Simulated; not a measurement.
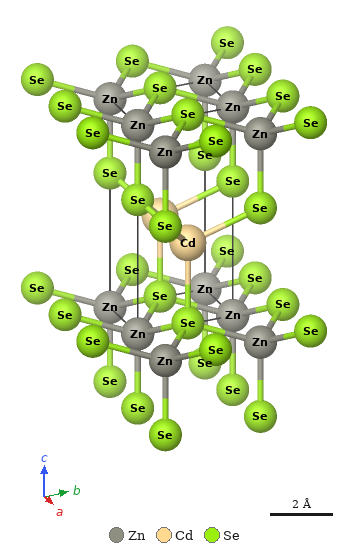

The starting point is solid ZnCdSe2 (built on the database structure type) at its r2SCAN-relaxed geometry. Style: ball-and-stick. Shown: the cell of the calculation, repeated 2 × 1 × 1 with one cell outlined, slightly off an axis.

All numbers below come from an electronic-structure code, DFT, r2SCAN, plane waves, PAW. Settings: plane-wave cutoff 500 eV; k-point mesh 12 × 12 × 4; occupations fixed; no spin polarisation.

The variant: All lengths are scaled by −5.7 % (volume −16.1 %). The atoms were relaxed with r2SCAN under that strain, and this is a single point on that geometry.

The input:
```yaml
crystal:
  lattice:
    - [3.9179603983, 0.0, 0.0]
    - [-1.9589801992, 3.393053236, 0.0]
    - [0.0, 0.0, 6.4905883791]
  atoms:
    - { symbol: Zn, position: [0.0, 0.0, 0.0058516717] }
    - { symbol: Cd, position: [0.6666666667, 0.3333333333, 0.4882173756] }
    - { symbol: Se, position: [0.6666666667, 0.3333333333, 0.1055993107] }
    - { symbol: Se, position: [0.0, 0.0, 0.648331642] }
kpoints:
  mp_grid: { grid: [12, 12, 4] }
  band_path:
    path:
      - [0.0, 0.0, 0.0]
      - [0.5, 0.0, 0.0]
      - [0.3333333333, 0.3333333333, 0.0]
      - [0.0, 0.0, 0.5]
      - [0.5, 0.0, 0.5]
      - [0.3333333333, 0.3333333333, 0.5]
    npoints: 1
hamiltonian:
  xc: r2scan
scf:
  occupations: { method: fixed }
  n_extra_bands: 5
output:
  forces: true
  stress: true
  eigenvalues: true
  write_density: true
  write_potential: true
  elf: true
  volumetric_format: npy
```

Run as
```bash
dft run input.yaml --threads 4 --pin off --max-ram 4608MiB --backend cpu --events-out ev --progress --plain --runs-dir out
```

Question: What does the calculation give for the changed structure?

Answer: Some distances before and after: Cd–Se 2.646 → 2.483 Å, Se–Zn 2.512 → 2.353 Å, Se–Zn 2.450 → 2.321 Å, Cd–Se 2.614 → 2.489 Å. The space group stays P3m1 (No. 156). Energy change: +161 meV per atom. Pressure: 0.0 GPa before, 14.6 GPa after. The principal stresses (compression positive) are 15.7 GPa along c and 14.0 GPa across it. The forces stay under 0.01 eV/Å. The band gap goes from 1.24 to 1.72 eV.

Drawn alike, the variant:

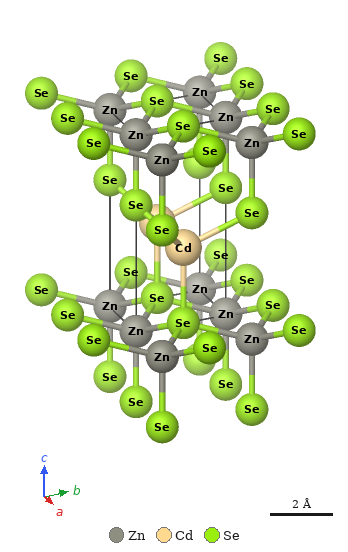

Timing: of two timed runs behind this (r2SCAN single point; inputs of 4 atoms), the shorter needed 14 s of wall time and the longer 15 s, on 4 threads of Arm Neoverse V2. The hosts were shared, and the program was a development build.
